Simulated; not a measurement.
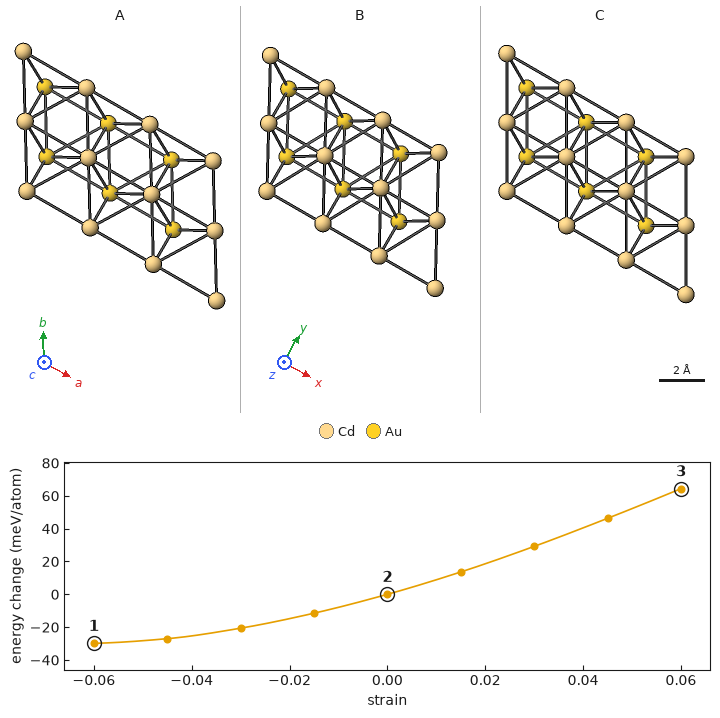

Energy scan for a crystal of CdAu (P-6m2), in which the cell is strained along x alone, with the atoms kept at their fractional coordinates. x, y and z are the Cartesian axes of the input. The frames are shuffled; the numbered points of the plot belong to them. A ball-and-stick model of the cell of the calculation, repeated 3 × 2 × 2 with one cell outlined, seen along the c axis.

These are results of DFT LDA, scalar-relativistic, plane waves, PAW, not measurements. Settings: plane-wave cutoff 420 eV; k-point mesh 18 × 18 × 10; occupations gaussian; smearing width 0.15 eV; no spin polarisation. Energies (free energies at the smearing named) are counted from the cell as listed in its source, which wasn't relaxed.

Question: Which frame belongs to which numbered point?

Answer: Point 1 is frame B (the strain −0.06, −29.9 meV/atom); 2 is frame C (the strain 0.00, 0.0 meV/atom); 3 is frame A (the strain 0.06, 64.3 meV/atom). Of the computed points the lowest is at the strain −0.06, −29.9 meV/atom. The energy is still falling at the end of the range, so the minimum along this coordinate lies there or beyond. At the ends of the scan the energy is −29.9 meV/atom (−0.06) and 64.3 meV/atom (0.06). The unrelaxed reference is under a pressure of −7.6 GPa, which tilts the curve. The distortion takes the space group from P-6m2 to Amm2. At the strain −0.06 the cell of the drawing goes a 3.090 → 2.905 Å, b 3.090 → 3.045 Å, γ 120.0° → 118.5°.

Timing: 9 of the runs behind this (LDA single point; inputs of 2 atoms) took 4.5 to 11 s of wall time each (median 10 s), on one thread (processor not recorded). The program was a development build.
